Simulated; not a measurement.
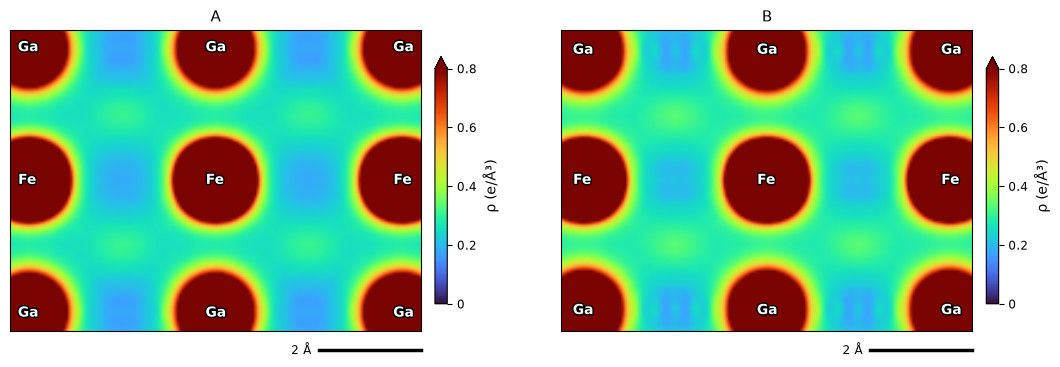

GaFe3. The valence electron density of two cells that differ in size, on the (110) plane of each (indices in the axes of the calculation cell), at one length scale and on one colour scale; one has 11.6 and the other 12.3 Å³ an atom.

Space group Pm-3m; spin-polarised.

Theory: DFT PBEsol, scalar-relativistic, plane waves, PAW.

Core electrons are frozen (PAW), and the valence fields are smoothed inside the atomic spheres.

The larger cell:

```xyz
4
Lattice="3.6687 0.0000 0.0000 0.0000 3.6687 0.0000 0.0000 0.0000 3.6687" Properties=species:S:1:pos:R:3 pbc="T T T"
Ga    0.0000    0.0000    0.0000
Fe    0.0000    1.8344    1.8344
Fe    1.8344    0.0000    1.8344
Fe    1.8344    1.8344    0.0000
```

The smaller cell: a = 3.598 Å, b = 3.598 Å, c = 3.598 Å, α = 90.00°, β = 90.00°, γ = 90.00°.

> Which is the denser cell? Describe the effect of the change.

Panel B is the smaller cell, by 6 % in volume. From the larger cell to the smaller, the shortest Ga–Fe contact goes from 2.59 to 2.54 Å, and the density at its midpoint from 0.29 to 0.31 e/Å³; the pressure goes from −10 to 0.0 GPa.

Wall time of the runs with 4 atoms in the input: PBEsol single point, 39 s; PBEsol cell relaxation, 1.7 min. They ran on one thread of Arm Neoverse V1. Each time covers all that its run computed. The hosts were shared, so the times are rough. The program was a development build.
